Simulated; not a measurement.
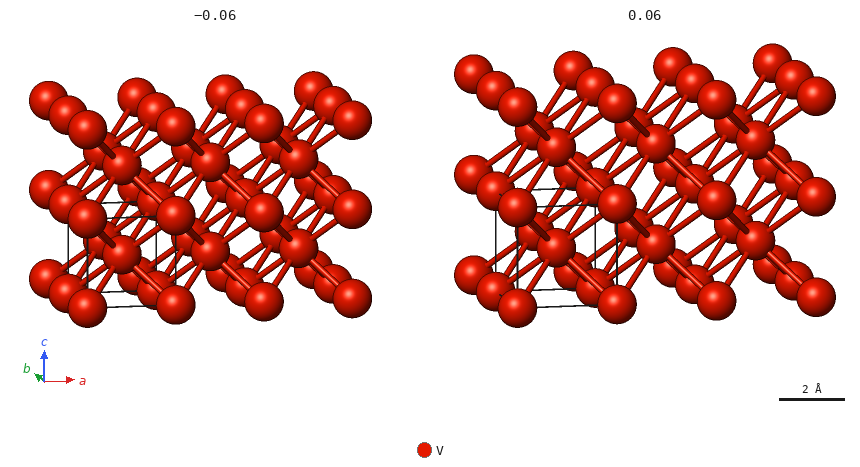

A crystal of V (set up in Im-3m), under equal strain along all axes (cell held, atoms fixed by symmetry), with energies (extrapolated to zero smearing) counted from the relaxed crystal, which is the row at zero. The picture shows the first and the last member. The picture is a ball-and-stick view of the cell of the calculation, repeated 3 × 2 × 2 with one cell outlined, seen slightly off an axis.

Computed with an electronic-structure code: DFT PBE, scalar-relativistic, plane waves, PAW. Set-up: plane-wave cutoff 420 eV; k-point mesh 18 × 18 × 18; occupations gaussian; smearing width 0.1 eV; no spin polarisation.

```
strain  energy (meV/atom)  a (Å)
 −0.06             292.06  2.817
 −0.04             122.65  2.877
 −0.02                  ?      ?
   0.0               0.00  2.997
  0.02              26.66  3.057
  0.04             100.04  3.117
  0.06             212.03  3.177
```

> One row is withheld. What does the calculation give there?

A parabola through three neighbouring rows (−0.06, −0.04, 0.0) gives, with Lagrange weights, (−0.3333)(292.06) + (1.0000)(122.65) + (0.3333)(0.00) = 25.31 meV/atom. The calculation gives 28.89 meV/atom (a = 2.937 Å). The estimate is 3.58 meV/atom too low. From the first member to the last: V–V 2.817 → 3.177 Å, V–V 2.440 → 2.751 Å.

The whole series:

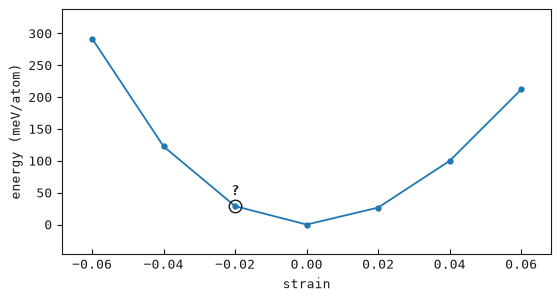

Whether another phase lies lower wasn't checked.

Timing: 7 of the runs behind this (PBE single point; inputs of 2 atoms) took 4.8 to 8.8 s of wall time each (median 5.6 s), on one thread of Arm Neoverse V1. Launch command: `dft run input.yaml --threads 1 --pin off --max-ram 2560MiB --backend cpu --events-out ev --progress --plain --runs-dir out`. The hosts were shared with other jobs. The program was a development build.
